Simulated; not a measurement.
## Electronic structure of YbSi$_{15}$C$_{16}$ (cell charge −2, with a compensating background) (cell with a defect) in real space

Input

```
crystal:
  lattice:
    - [-4.3797259396, -4.3797259396, 4.3797259396]
    - [4.3797259396, -4.3797259396, -4.3797259396]
    - [4.3797259396, 4.3797259396, 4.3797259396]
  atoms:
    - { symbol: Yb, position: [0.2353616225, 0.7511316408, 0.2499825898] }
    - { symbol: Si, position: [-0.0042708401, 0.7497942045, 0.5071566954] }
    - { symbol: Si, position: [0.5007722432, 0.4957208433, 0.2499861678] }
    - { symbol: Si, position: [0.2528371451, 0.4959239298, 0.5005866277] }
    - { symbol: Si, position: [0.0022939988, 0.4991443818, 0.7454774596] }
    - { symbol: Si, position: [0.7513518186, 0.7499599546, 0.7512905999] }
    - { symbol: Si, position: [0.501312984, 0.7499759769, -0.0044928418] }
    - { symbol: Si, position: [-0.0040894369, 0.0069705857, 0.2500063079] }
    - { symbol: Si, position: [0.7512959296, 0.2512710483, 0.250006654] }
    - { symbol: Si, position: [0.5070706825, 0.2549456593, 0.5039918308] }
    - { symbol: Si, position: [0.2500623837, 0.2486607261, 0.7487063064] }
    - { symbol: Si, position: [0.0022296404, 0.2452797807, -0.0006238837] }
    - { symbol: Si, position: [0.7386171147, 0.4926572177, -0.0071283884] }
    - { symbol: Si, position: [0.7557498928, 0.0044604769, 0.5044724538] }
    - { symbol: Si, position: [0.5068256784, 0.003703355, 0.7545264993] }
    - { symbol: Si, position: [0.2530887156, 0.0009479488, -0.003936632] }
    - { symbol: C, position: [0.2518878603, 0.4690407987, 0.2499467714] }
    - { symbol: C, position: [8.67951e-05, 0.4980016677, 0.4952782115] }
    - { symbol: C, position: [0.5038674403, 0.2478855688, 0.2500100152] }
    - { symbol: C, position: [0.2520610482, 0.2469247339, 0.5018967769] }
    - { symbol: C, position: [0.0062607731, 0.2522252774, 0.7524000991] }
    - { symbol: C, position: [0.7550706836, 0.5048817594, 0.7531053951] }
    - { symbol: C, position: [0.4941663741, 0.4974795542, -0.0025009402] }
    - { symbol: C, position: [0.945351747, 0.7496242778, 0.2500357822] }
    - { symbol: C, position: [0.7468019299, 0.0024478356, 0.2499917219] }
    - { symbol: C, position: [0.5338532773, 0.0314595943, 0.5312388541] }
    - { symbol: C, position: [0.2519606105, 0.0017650189, 0.7469309682] }
    - { symbol: C, position: [0.0001497052, -0.0049963889, -0.0019001357] }
    - { symbol: C, position: [0.754840232, 0.252737311, 0.0047475203] }
    - { symbol: C, position: [0.7466231508, 0.749970804, 0.5024861641] }
    - { symbol: C, position: [0.5038558646, 0.7498354323, 0.7475740496] }
    - { symbol: C, position: [0.2526529352, 0.7501690248, -0.0312497002] }
  host:
    lattice:
      - [0.0, 2.1898629698, 2.1898629698]
      - [2.1898629698, 0.0, 2.1898629698]
      - [2.1898629698, 2.1898629698, 0.0]
    atoms:
      - { symbol: Si, position: [0.25, 0.25, 0.25] }
      - { symbol: C, position: [0.0, 0.0, 0.0] }
total_charge: -2
basis:
  ecutwfc: 420
  xc_grid: 2
kpoints:
  mp_grid: { grid: [2, 2, 2], shift: [0.5, 0.5, 0.5] }
hamiltonian:
  xc: pbe
  hubbard: { sites: [{ species: Yb, l: f, u_eff: 6.0 }] }
scf:
  occupations: { method: gaussian, width: 0.02 }
output:
  forces: true
  stress: false
  eigenvalues: true
  charged_corrections:
    defect_position: [0.25, 0.75, 0.25]
    epsilon: [[10.3875, 0.0, 0.0], [0.0, 10.3875, 0.0], [0.0, 0.0, 10.3875]]
  write_density: true
  write_potential: true
  elf: true
  volumetric_format: npy
relax:
  adjacent_minimum: "off"
  f_tol: 0.03
  max_steps: 40
```

Command:

```sh
dft run input.yaml --threads 8 --pin off --max-ram 16384MiB --backend cpu --events-out ev --progress --plain --runs-dir out
```

The fields are those of the run's last geometry, not of the input's.

Computed without spin polarisation; Hubbard U of 6 eV on Yb f only.

These are results of DFT PBE+U, scalar-relativistic, plane waves, PAW, not measurements.

The density is the valence pseudo-density of a PAW calculation; it isn't the true density close to the nuclei.

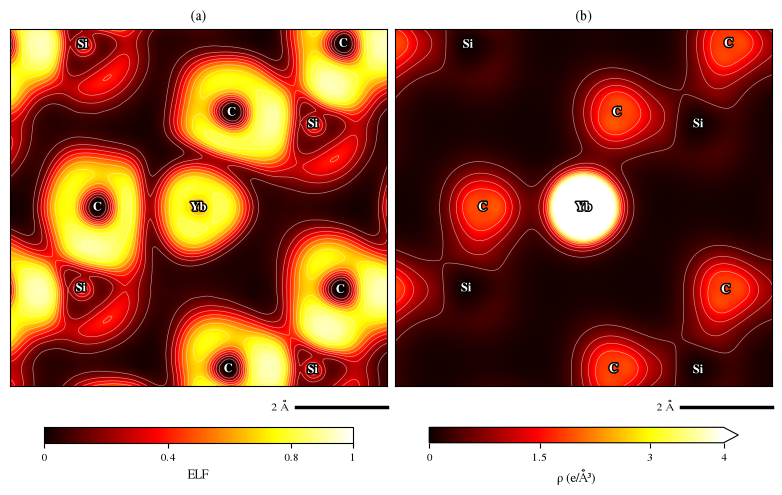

Figure 1. (a) ELF; (b) valence charge density (pseudo) on the (11̄0) plane of the calculation cell.

### Describe what can be read from this map.

- The section cuts through Yb, Si and C sites.
- Si–C (1.81 Å): ρ is about 0.97 e/Å³ halfway; the ELF peaks at about 0.90 between the atoms; localised, covalent bonding.
- Yb–C (2.21 Å): ρ is about 0.61 e/Å³ halfway; the ELF peaks at about 0.85 in the valence shell of C, 0.7 Å from its nucleus, and drops to about 0.25 between the two atoms: no localised pair shows between them.
- Si–C (1.86 Å): ρ is about 0.93 e/Å³ halfway; the ELF peaks at about 0.95 between the atoms; a covalent bond.
- Si–C (1.89 Å): ρ is about 0.89 e/Å³ halfway; the ELF peaks at about 0.95 between the atoms: localised, covalent bonding.
- Between the atoms the lowest density in this plane is 0.05 e/Å³.
- The features right at Yb lie inside the PAW spheres, where the map follows smoothed inner orbitals and isn't to be read closely.

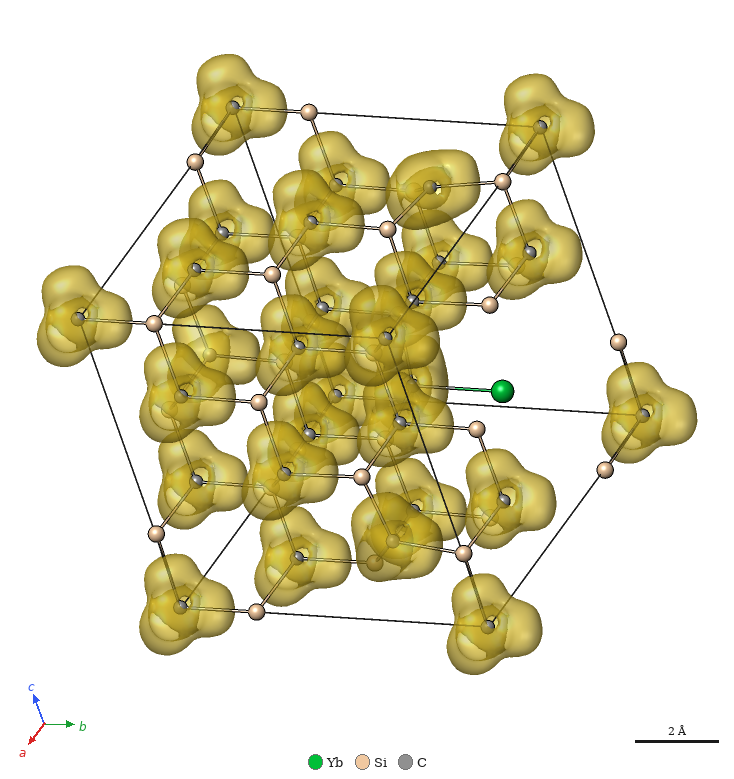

Figure 2. Isosurface of the electron localisation function at 0.7 (yellow), seen at an oblique angle. Only the valence region is drawn (cores and ρ < 0.01 e/Å³ removed). Sticks mark near contacts.

### Identify the bonds, lone pairs and shells in this picture.

The surface consists of 16 regions on C in which the atom's valence shell and bonds are merged, counted in one cell of 32 atoms. Regions shared between cells count once.

### Does the calculation make it a metal, or give it a gap?

It is gapped, with a Kohn–Sham gap of 1.4 eV on the k-point mesh, an upper bound to the gap of this method.

Run time: the PBE+U relaxation behind this (32 atoms in its input) took 17 s of wall time on 8 threads of Arm Neoverse V2, with a peak memory of 1 GiB. The machine was shared, and the program was a development build.
